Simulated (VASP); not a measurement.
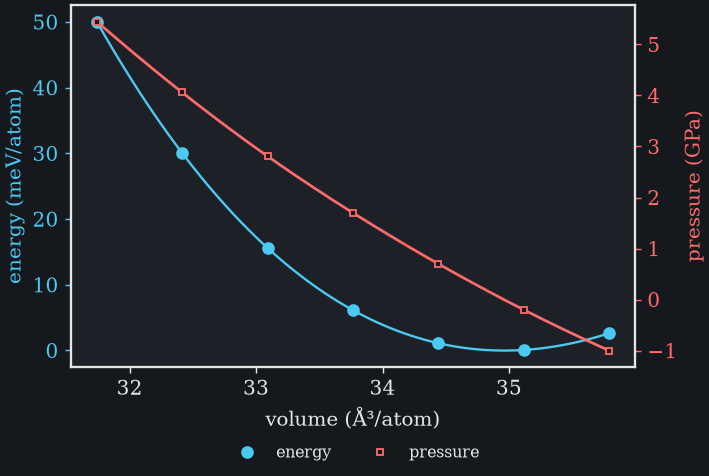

The picture above shows the energy and pressure against volume for Te, space group P3_221 (No. 154).

Cell as given: a = 4.447 Å, b = 4.447 Å, c = 5.915 Å, α = 90.00°, β = 90.00°, γ = 120.00°; 3 atoms.

How it was computed, with VASP 6.6.1: plane-wave DFT, no spin polarisation; energies at scaled volumes of the given cell, shape and fractions fixed, counted from the fit's minimum, third-order Birch-Murnaghan fit. Level: PBE.

- k mesh: 7×7×5
- occupations: Fermi–Dirac
- smearing width: 0.05 eV
- potentials: VASP PAW PBE potentials, recommended
- wave cutoff: 520 eV

Give the values behind the plot as a table.

```tsv
volume (Å³/atom)	energy (meV/atom)	pressure (GPa)
31.74	50.05	5.45
32.42	30.05	4.06
33.09	15.61	2.81
33.77	6.14	1.70
34.44	1.12	0.70
35.12	0.10	-0.20
35.79	2.64	-1.00
```

Caveats: the atomic fractions, and in a volume scan the shape, are frozen while scaling, which makes layered, chain and framework solids too stiff.

Wall times with 3 atoms in the input: PBE single point, 23 s; PBE equation of state (7 runs), 24 s to 3.5 min each. They ran on one MPI rank of AMD EPYC 9R45 (Zen 5). The times give a sense of scale, and aren't a controlled comparison. The hosts were shared with other jobs, which can slow a run.
